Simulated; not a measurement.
Input

```
crystal:
  lattice:
    - [0.0, 2.659833837, 2.659833837]
    - [2.659833837, 0.0, 2.659833837]
    - [2.659833837, 2.659833837, 0.0]
  atoms:
    - { symbol: Pb, position: [0.0, 0.0, 0.0] }
    - { symbol: O, position: [0.25, 0.25, 0.25] }
    - { symbol: O, position: [0.75, 0.75, 0.75] }
basis:
  ecutwfc: 500
kpoints:
  mp_grid: { grid: [14, 14, 14] }
hamiltonian:
  xc: r2scan
scf:
  occupations: { method: gaussian, width: 0.1 }
output:
  forces: true
  stress: true
  eigenvalues: true
  write_density: true
  write_potential: true
  elf: true
  volumetric_format: npy
relax:
  adjacent_minimum: "off"
  f_tol: 0.005
  max_steps: 80
  cell: { stress_tol: 0.05 }
```

Command:

```sh
dft run input.yaml --threads 1 --pin off --max-ram 2560MiB --backend cpu --events-out ev --progress --plain --runs-dir out
```

Below, planes, directions and counts refer to the conventional cell (a = 5.32 Å, b = 5.32 Å, c = 5.32 Å, α = 90.00°, β = 90.00°, γ = 90.00°).

Space group Fm-3m.

The calculation used an electronic-structure code, DFT r2SCAN, scalar-relativistic, plane waves, PAW.

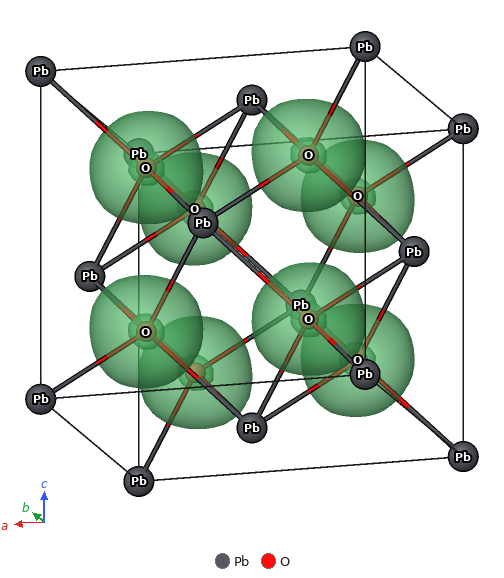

PbO2. Isosurface of the electron localisation function at 0.6 (green), seen at an oblique angle. Only the valence region is drawn (cores and ρ < 0.01 e/Å³ removed). Sticks mark near contacts.

Core electrons are frozen (PAW), and the valence fields are smoothed inside the atomic spheres.

**Where are the electrons localised?**

At this value the surface marks out eight regions wrapped around O (the valence shell of each), counted in one cell of 12 atoms. Any copies at cell faces, edges or corners count once. Profiles from the grid: Pb–O (2.30 Å): the ELF peaks at about 0.85 in the valence shell of O, 0.6 Å from its nucleus, and drops to about 0.20 between the two atoms.

**Does the calculation make it a metal, or give it a gap?**

It has no gap at the Fermi level at this level of theory.

The r2SCAN cell relaxation behind this (3 atoms in its input) took 26 s (wall time) on one thread of Arm Neoverse V2, with a peak memory of 0.49 GiB. The host was shared with other jobs. The program was a development build.
